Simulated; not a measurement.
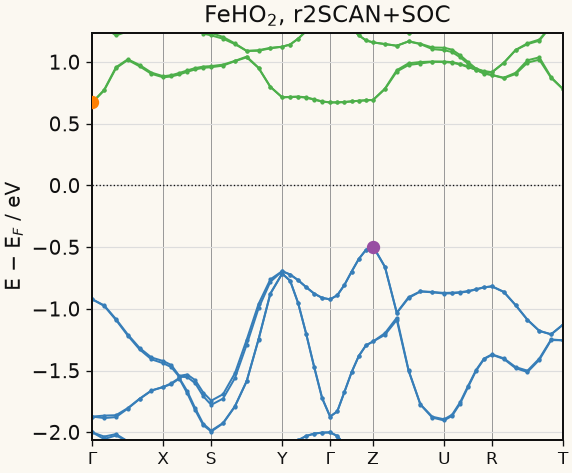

Band structure of FeHO₂, space group Pmn2_1 (No. 31), 8 atoms in the cell, a database entry, rescaled. Method: DFT with r2SCAN, PAW plane waves, spin-orbit coupling, 4×4×6 k mesh, 500 eV cutoff. Energies are counted from the Fermi level. The path runs straight from each named point to the next. The path has few k points, so lines between them are rough.

The bands leave a gap. The gap along this path is 1.17 eV, from the valence-band top at Z to the conduction-band bottom at Γ; the smallest direct gap, at Z, is only slightly larger at 1.19 eV. The top valence band spans 1.2 eV and the lowest conduction band 0.4 eV. The direct gaps are 1.41 eV at Y, 1.19 eV at Z and 1.87 eV at U.

Gaps of Fe, Co and Ni magnets come out somewhat low on these PAW datasets. The run is magnetic, with moments that cancel, so time reversal doesn't pair the spinor levels.

Timing: the run behind this (8 atoms in its input) took 94 s on 4 threads (processor not recorded). The program was a development build.
